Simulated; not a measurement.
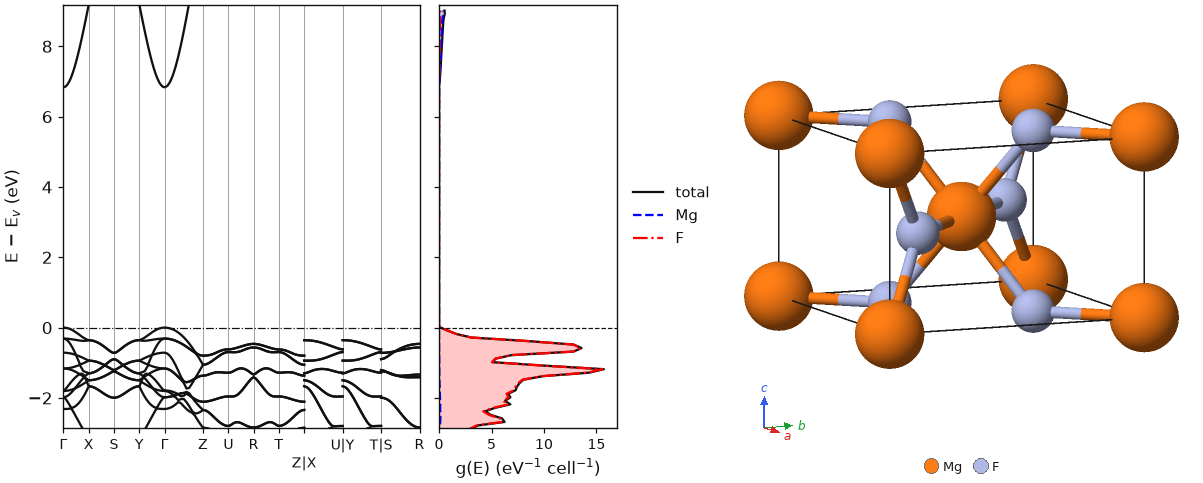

What does this figure show?

Band structure and density of states of MgF2, space group Pnnm (No. 58), 6 atoms in the cell, beside the structure. Method: DFT PBE, scalar-relativistic, plane waves, PAW, no spin polarisation, 6×6×8 k mesh. Energies are counted from the top of the valence band. The partial curves are projected on Löwdin-orthogonalised atomic shells.

An insulator. The gap along this path is 6.83 eV and direct: both edges lie at Γ. The top valence level at Γ is a single band, not degenerate (spin aside). By projected weight, the top eV of the valence band is F almost alone.

The PBE single point behind this (6 atoms in its input) took 53 s (wall time) on one thread (processor not recorded). The program was a development build.
